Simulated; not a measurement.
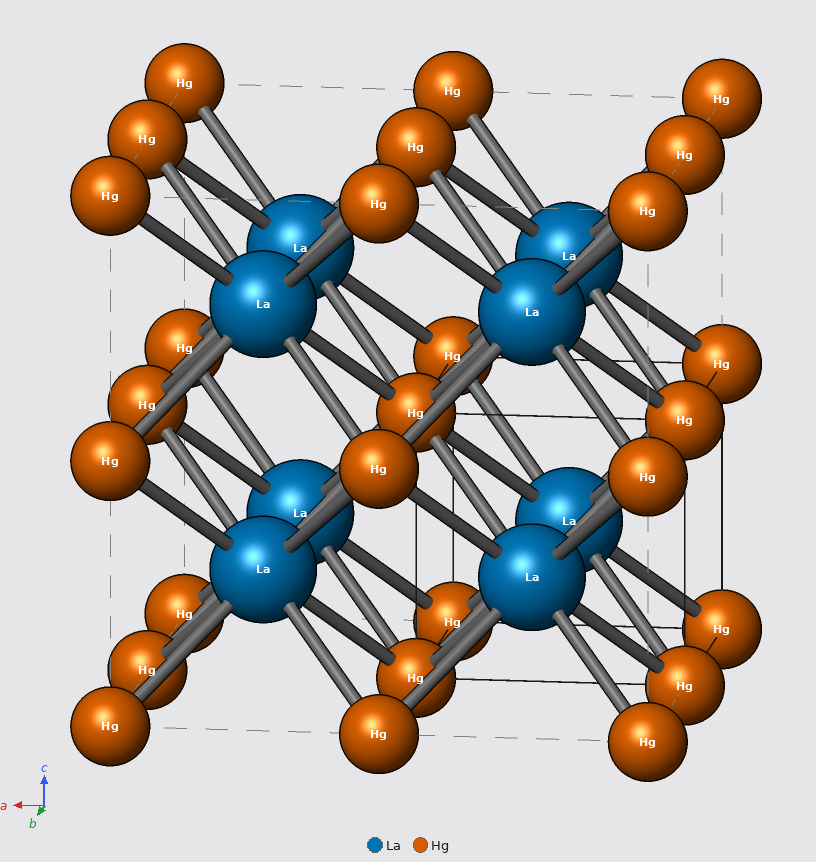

Ball-and-stick drawing of the structure, looking from a general direction. The conventional unit cell (solid box) is repeated to 2×2×2 cells. Cell: a = 3.811 Å, b = 3.811 Å, c = 3.811 Å, α = 90.00°, β = 90.00°, γ = 90.00°.

Formula: LaHg. Space group: Pm-3m (No. 221). Lattice: primitive cubic. The structure is of the kind named caesium chloride (CsCl, B2) type. The cell comprises 1 formula unit: 1 La, 1 Hg. La is surrounded by eight Hg in a cubic arrangement at about 3.3 Å. Hg bonds to eight La in a cubic arrangement at about 3.3 Å. The bonds build a three-dimensional framework.

The model was built from a structure as deposited in the Crystallography Open Database. The cell was then strained or its atoms displaced on purpose. A calculation with the program used it as input.

The run behind this (2 atoms in its input) took 10 s of wall time on one thread of Arm Neoverse V2, with a peak memory of 0.52 GiB. The host was shared, and the program was a development build.
